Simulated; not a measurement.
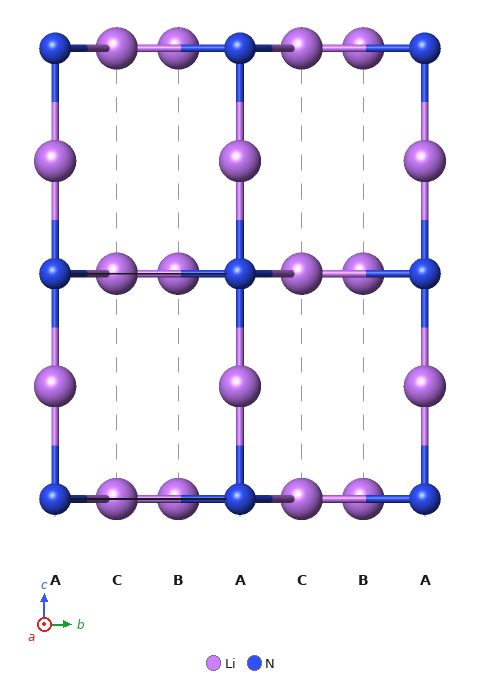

Projection along an edge of the hexagonal mesh, stacking direction c upwards. The dashed lines mark the three columns A (0, 0), B (1/3, 2/3) and C (2/3, 1/3). The sequence starts with the first layer at or above the cell's origin.

Li₃N (space group P6/mmm, No. 191). Coordinates: a calculation's input that goes back to an entry of the Crystallography Open Database (an earlier step may have relaxed or displaced it).

Q: List the layers of one repeat.

A: N(A)+Li(B)+Li(C) – Li(A) (two layers in 3.88 Å).

Time and hardware: the run behind this took 9.9 s of wall time on one thread of Intel Xeon 6975P-C (Granite Rapids). Shared host; development build.
